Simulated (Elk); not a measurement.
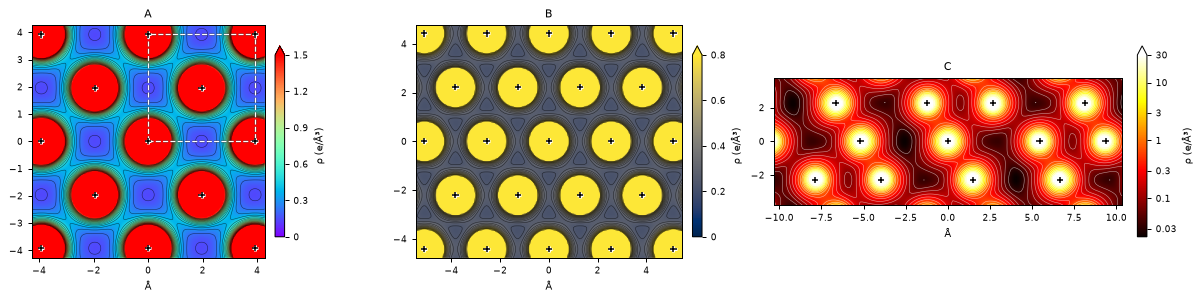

The electron density of 3 systems, each on a plane through atoms (crosses mark nuclei in the plane).

Computed with Kohn-Sham DFT of a periodic cell, PBEsol, APW+lo converged (Elk).

System 1: Pt, the (100) plane of the conventional cell. Space group Fm-3m.

```
CELL_PARAMETERS angstrom
3.92180 0.00000 0.00000
0.00000 3.92180 0.00000
0.00000 0.00000 3.92180
ATOMIC_POSITIONS crystal
Pt 0.00000 0.00000 0.00000
Pt 0.50000 0.50000 0.00000
Pt 0.50000 0.00000 0.50000
Pt 0.00000 0.50000 0.50000
```

System 2: Cu, the (111) plane of the conventional cell. Space group Fm-3m.

```xyz
4
Lattice="3.6150 0.0000 0.0000 0.0000 3.6150 0.0000 0.0000 0.0000 3.6150" Properties=species:S:1:pos:R:3 pbc="T T T"
Cu    0.0000    0.0000    0.0000
Cu    1.8075    1.8075    0.0000
Cu    1.8075    0.0000    1.8075
Cu    0.0000    1.8075    1.8075
```

System 3: TePt, the (110) plane of the conventional cell. Space group R-3m.

```
Pt Te
1.0
     3.96313    0.00000    0.00000
    -1.98157    3.43217    0.00000
     0.00000    0.00000   19.98310
Pt Te
6 6
Direct
  0.00000 0.00000 0.12967
  0.66667 0.33333 0.46300
  0.33333 0.66667 0.79633
  0.66667 0.33333 0.20367
  0.33333 0.66667 0.53700
  0.00000 0.00000 0.87033
  0.33333 0.66667 0.06867
  0.00000 0.00000 0.40200
  0.66667 0.33333 0.73533
  0.33333 0.66667 0.26467
  0.00000 0.00000 0.59800
  0.66667 0.33333 0.93133
```

Q: Match each panel to its system.

A: Panel A is system 1, Pt: the plane holds Pt. Pt–Pt (2.77 Å): the density is about 0.38 e/Å³ at the midpoint. Panel B is system 2, Cu: the plane holds Cu. Cu–Cu (2.56 Å): the density is about 0.27 e/Å³ at the midpoint. Panel C is system 3, TePt: the plane holds Pt and Te. Te–Pt (2.59 Å): ρ at the midpoint is about 0.56 e/Å³.

Timing: 3 timed runs behind this (PBEsol single point) took 18 s to 6.9 min of wall time each, on 2 to 8 threads of Arm Neoverse V1 or Arm Neoverse V2. Launch command of the longest: `OMP_NUM_THREADS=8 elk`. The hosts were shared with other jobs.
